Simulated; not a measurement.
Ga$_{17}$PbN$_{18}$ (cell charge +1, with a compensating background) (cell with a defect)

```
CELL_PARAMETERS angstrom
4.82754 2.78718 5.24311
-4.82754 2.78718 5.24311
0.00000 -5.57436 5.24311
ATOMIC_POSITIONS crystal
Pb 0.38902 0.38902 0.72235
Ga 0.38936 0.72694 0.38415
Ga 0.72694 0.05082 0.72269
Ga 0.38936 0.05082 0.06028
Ga 0.72694 0.38936 0.38415
Ga 0.05082 0.72694 0.72269
Ga 0.72232 0.72232 0.05565
Ga 0.05489 0.05489 0.38823
Ga 0.05082 0.38936 0.06028
Ga 0.44463 0.78625 0.77796
Ga 0.44332 0.10531 0.43865
Ga 0.78625 0.44463 0.77796
Ga 0.44463 0.44463 0.11958
Ga 0.77748 0.77748 0.44346
Ga 0.10531 0.10531 0.77666
Ga 0.77748 0.11013 0.11082
Ga 0.10531 0.44332 0.43865
Ga 0.11013 0.77748 0.11082
N 0.52625 0.52625 0.85958
N 0.51406 0.84529 0.51470
N 0.84529 0.18137 0.84739
N 0.51406 0.18137 0.17862
N 0.84529 0.51406 0.51470
N 0.18137 0.84529 0.84739
N 0.84753 0.84753 0.18086
N 0.18176 0.18176 0.51510
N 0.18137 0.51406 0.17862
N 0.22222 0.58467 0.55556
N 0.23522 0.90311 0.23645
N 0.58467 0.22222 0.55556
N 0.22222 0.22222 0.91801
N 0.57071 0.57071 0.23938
N 0.90311 0.90311 0.56855
N 0.57071 0.90604 0.90404
N 0.90311 0.23522 0.23645
N 0.90604 0.57071 0.90404
```

Theory: DFT PBE, scalar-relativistic, plane waves, PAW.

Core electrons are frozen (PAW), and the valence fields are smoothed inside the atomic spheres.

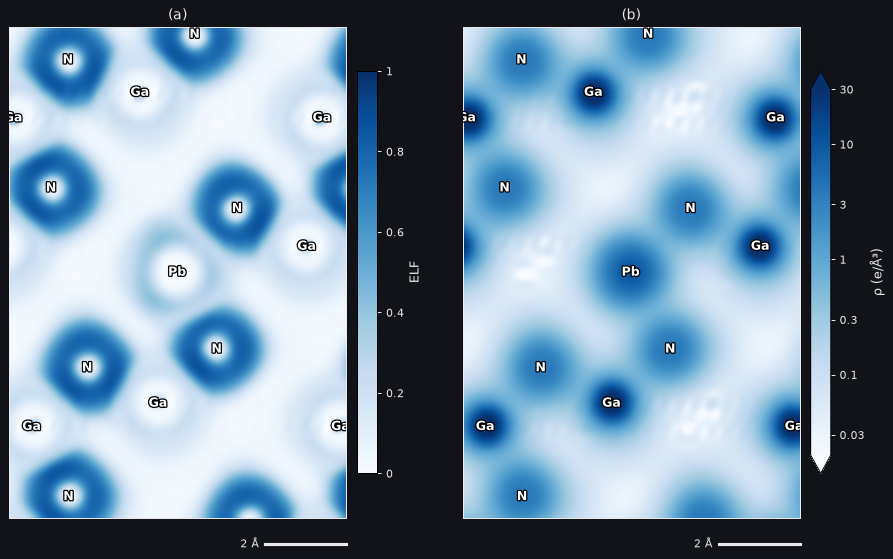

Figure 1. (a) electron localisation function; (b) valence electron density on the (101̄) plane of the calculation cell.

Describe what can be read from this map.

Answer.
- The section cuts through Pb, Ga and N sites.
- Ga–N (1.96 Å): the density is about 0.72 e/Å³ at the midpoint; the ELF peaks at about 0.85 in the valence shell of N, 0.7 Å from its nucleus, and is about 0.45 at the midpoint.
- Pb–N (2.15 Å): ρ at the midpoint is about 0.72 e/Å³; the ELF peaks at about 0.80 in the valence shell of N, 0.6 Å from its nucleus, and is about 0.30 at the midpoint.
- Ga–N (2.00 Å): ρ at the midpoint is about 0.68 e/Å³; the ELF peaks at about 0.85 in the valence shell of N, 0.7 Å from its nucleus, and is about 0.45 at the midpoint.
- The density dies away to nearly zero in the voids.

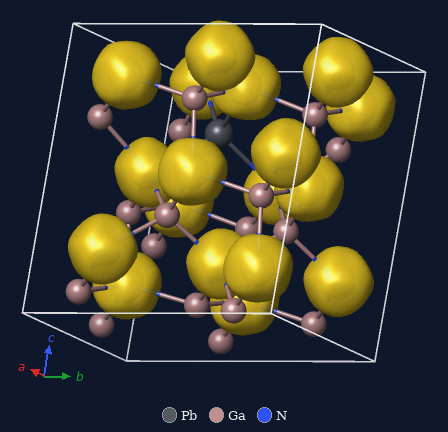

Figure 2. Isosurface of the ELF at 0.7 (yellow), seen at an oblique angle. Only the valence region is drawn (cores and ρ < 0.01 e/Å³ removed). Sticks mark near contacts.

What do the ELF domains correspond to?

Answer. The ELF exceeds this value in 18 regions wrapped around N (the valence shell of each), counted in one cell of 36 atoms. Regions shared between cells count once.


Ga–N (1.94 Å): the ELF peaks at about 0.85 in the valence shell of N, 0.7 Å from its nucleus, and is about 0.50 at the midpoint.

Does the calculation give a band gap?

Answer. It is gapped, with a Kohn–Sham gap of 2.3 eV on the k-point mesh (the band edges may lie off the mesh, which would make the gap smaller).

Time and hardware: the PBE relaxation behind this (36 atoms in its input) needed 34 s on 8 threads of Arm Neoverse V1, with a peak memory of 1.2 GiB. Launch command: `dft run input.yaml --threads 8 --pin off --max-ram 16384MiB --backend cpu --events-out ev --progress --plain --runs-dir out`. The host was shared, so the time is rough. The program was a development build.
